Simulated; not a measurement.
## Electronic structure of AlNi3 (interface cell) in real space

The calculation's input:

```
crystal:
  lattice:
    - [3.5666789091, 0.0, 0.0]
    - [0.0, 3.5666789091, 0.0]
    - [0.0, 0.0, 14.3676540483]
  atoms:
    - { symbol: Al, position: [0.0, 0.0, 0.0098983891] }
    - { symbol: Ni, position: [0.0, 0.5, 0.1285077242], spin: 0.14 }
    - { symbol: Ni, position: [0.5, 0.0, 0.1308066372], spin: 0.16 }
    - { symbol: Ni, position: [0.5, 0.5, 0.0014395335] }
    - { symbol: Al, position: [0.0, 0.0, 0.2536604922] }
    - { symbol: Ni, position: [0.0, 0.5, 0.377823135], spin: 0.38 }
    - { symbol: Ni, position: [0.5, 0.0, 0.3770526377], spin: 0.39 }
    - { symbol: Ni, position: [0.5, 0.5, 0.2534032456], spin: 0.26 }
    - { symbol: Ni, position: [0.0, 0.0, 0.4979473623], spin: 0.39 }
    - { symbol: Ni, position: [0.0, 0.5, 0.6215967544], spin: 0.26 }
    - { symbol: Al, position: [0.5, 0.0, 0.6213395078] }
    - { symbol: Ni, position: [0.5, 0.5, 0.497176865], spin: 0.38 }
    - { symbol: Ni, position: [0.0, 0.0, 0.7441933628], spin: 0.16 }
    - { symbol: Ni, position: [0.0, 0.5, 0.8735604665] }
    - { symbol: Al, position: [0.5, 0.0, 0.8651016109] }
    - { symbol: Ni, position: [0.5, 0.5, 0.7464922758], spin: 0.14 }
basis:
  ecutwfc: 420
kpoints:
  mp_grid: { grid: [16, 16, 6] }
hamiltonian:
  xc: pbe
scf:
  occupations: { method: gaussian, width: 0.1 }
  lower_state_search: "off"
output:
  forces: true
  stress: true
  eigenvalues: true
  populations: true
  write_density: true
  write_potential: true
  elf: true
  volumetric_format: npy
magnetization:
  spin_polarized: true
```

Run with:

```sh
dft run input.yaml --threads 4 --pin off --max-ram 11264MiB --backend cpu --events-out ev --progress --plain --runs-dir out
```

Spin-polarised.

The calculation used an electronic-structure code, DFT PBE, scalar-relativistic, plane waves, PAW.

Core electrons are frozen (PAW), and the valence fields are smoothed inside the atomic spheres.

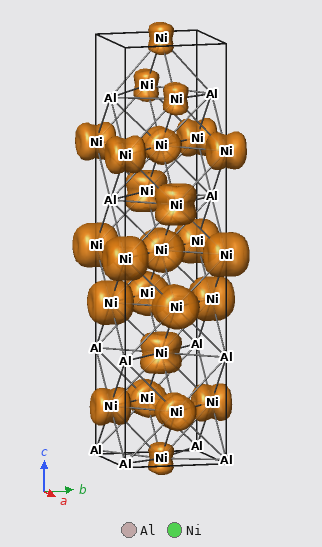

Figure 1. Isosurfaces of the spin density at +0.02 (orange) and −0.02 e/Å³ (purple), seen slightly off an axis. Sticks mark near contacts.

Q: Describe the spin distribution.

A: The largest spin moments sit on Ni: +0.3 μB (×4) in one cell of 16 atoms, with smaller moments on other sites: Ni (up to +0.23 μB): parallel moments (a ferromagnetic arrangement) in this solution. The cell of the calculation (16 atoms) carries 2.2 μB of net spin moment. Only one sign reaches the isovalue.

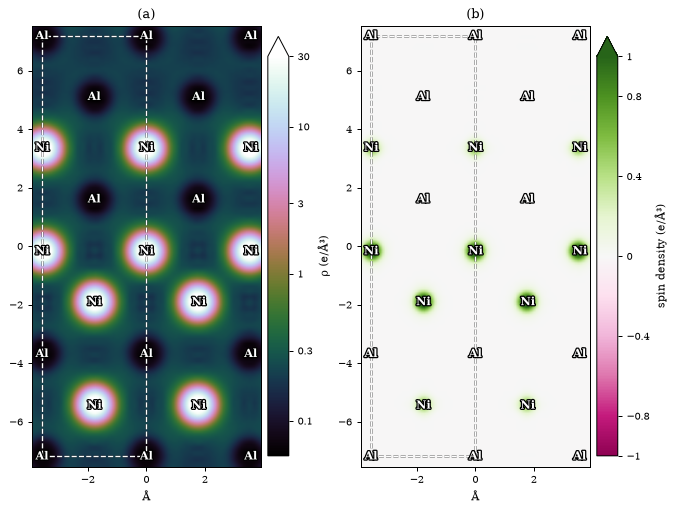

Figure 2. (a) valence electron density; (b) spin density on the (010) plane of the calculation cell.

Q: What do the fields say about this system?

A:
- The section cuts through Al and Ni sites.
- Al–Ni (2.49 Å): ρ at the midpoint is about 0.31 e/Å³.
- Ni–Ni (2.49 Å): ρ is about 0.31 e/Å³ halfway.
- Al–Al (2.74 Å): the density is about 0.21 e/Å³ at the midpoint.
- Al–Ni (2.51 Å): ρ is about 0.29 e/Å³ halfway.
- Between the atoms the lowest density in this plane is 0.17 e/Å³.

Q: Does the calculation give a band gap?

A: It is metallic or semimetallic at this level of theory: no gap opens.

Run time: the PBE single point behind this (16 atoms in its input) took 9.4 min on 4 threads of Intel Xeon Platinum 8488C (Sapphire Rapids), with a peak memory of 8.5 GiB. The host was shared with other jobs. The program was a development build.
